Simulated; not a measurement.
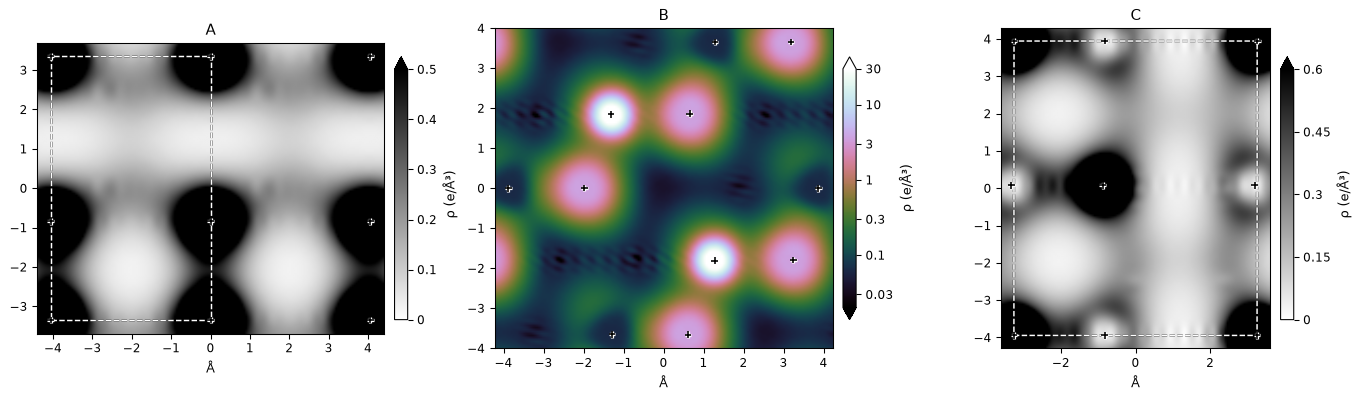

The valence electron density of 3 systems, each on a plane through atoms (crosses mark nuclei in the plane).

The calculation used DFT PBE, scalar-relativistic, plane waves, PAW.

System 1: Ge, the (100) plane of the conventional cell. Space group P6₃/mmc; a cell that goes back to a database of computed crystals (as listed there, or changed since), not necessarily the ambient phase.

```
Ge
1.0
     4.05816    0.00000    0.00000
    -2.02908    3.51447    0.00000
     0.00000    0.00000    6.69253
Ge
4
Direct
  0.66667 0.33333 0.06279
  0.33333 0.66667 0.56279
  0.66667 0.33333 0.43721
  0.33333 0.66667 0.93721
```

System 2: SiGe, the (011) plane of the conventional cell. Space group Pm; a cell that goes back to a database of computed crystals (as listed there, or changed since), not necessarily the ambient phase.

```xyz
8
Lattice="-0.0012 0.0007 6.5156 -1.9726 -3.4166 0.0000 5.9162 -3.4157 -0.0014" Properties=species:S:1:pos:R:3 pbc="T T T"
Si   -0.0172   -2.2678    0.4325
Ge    3.9629   -2.2880    0.3854
Ge    3.9828   -4.5772    3.7017
Si    1.9333   -1.1162    3.6329
Si    0.0220   -2.2904    2.8233
Ge    3.9194   -2.2629    2.8711
Si    3.9813   -4.5763    6.1321
Ge    1.9306   -1.1146    6.0777
```

System 3: Al8Ga7N16 (cell with a defect), the (011̄) plane of the calculation cell. Spin-polarised.

```xyz
31
Lattice="6.3365 0.0000 -4.4631 -6.3365 0.0000 -4.4631 0.0000 6.3365 4.4631" Properties=species:S:1:pos:R:3 pbc="T T T"
Al   -1.5689    1.6050   -2.2386
Al   -1.5688    4.7316    2.2245
Al    1.5689    1.6050   -2.2386
Al    1.6049    1.5689   -6.6876
Al    1.6050    4.7677   -2.2245
Al    1.5688    4.7316    2.2245
Al   -1.6049    1.5689   -6.6876
Al   -1.6050    4.7677   -2.2245
Ga    0.0000    3.1847   -4.4838
Ga   -3.1847    0.0000   -4.4424
Ga    3.1847    0.0000   -4.4424
Ga    3.1683    3.1683    0.0000
Ga   -3.1683    3.1683    0.0000
Ga    0.0000    0.0000   -4.4631
Ga    0.0000    3.1518   -0.0208
N    -1.7263    0.0000   -1.2760
N     4.7470    3.1650   -1.1655
N     1.7263    0.0000   -1.2760
N     1.5884    0.0000   -5.6191
N     1.5895    3.1716   -1.1655
N    -4.7470    3.1650   -1.1655
N    -1.5884    0.0000   -5.6191
N    -1.5895    3.1716   -1.1655
N    -3.1650    1.5895   -3.2976
N     3.1716    4.7470   -3.2976
N     0.0000    1.5884   -3.3072
N     0.0000    1.7264   -7.6502
N     0.0000    4.6102   -3.1872
N     0.0000    4.7481    1.1560
N     3.1650    1.5895   -3.2976
N    -3.1716    4.7470   -3.2976
```

Q: Match each panel to its system.

A: Panel A is system 1, Ge: the plane holds Ge. Ge–Ge (2.51 Å): the density is about 0.45 e/Å³ at the midpoint. Panel B is system 3, Al8Ga7N16: the plane holds Al, Ga and N. Al–N (1.90 Å): ρ at the midpoint is about 0.69 e/Å³. Panel C is system 2, SiGe: the plane holds Ge and Si. Si–Ge (2.44 Å): ρ at the midpoint is about 0.49 e/Å³.

Wall-clock times: PBE relaxation (31 atoms), 40 s on 4 threads; PBE cell relaxation (2 runs, 4 to 8 atoms), 22 s to 4.9 min each on one thread. They ran on various Arm Neoverse and Intel Xeon processors. Launch command of the longest: `dft run input.yaml --threads 1 --pin off --max-ram 2560MiB --backend cpu --events-out ev --progress --plain --runs-dir out`. Each time covers all that its run computed. The hosts were shared with other jobs. The program was a development build.
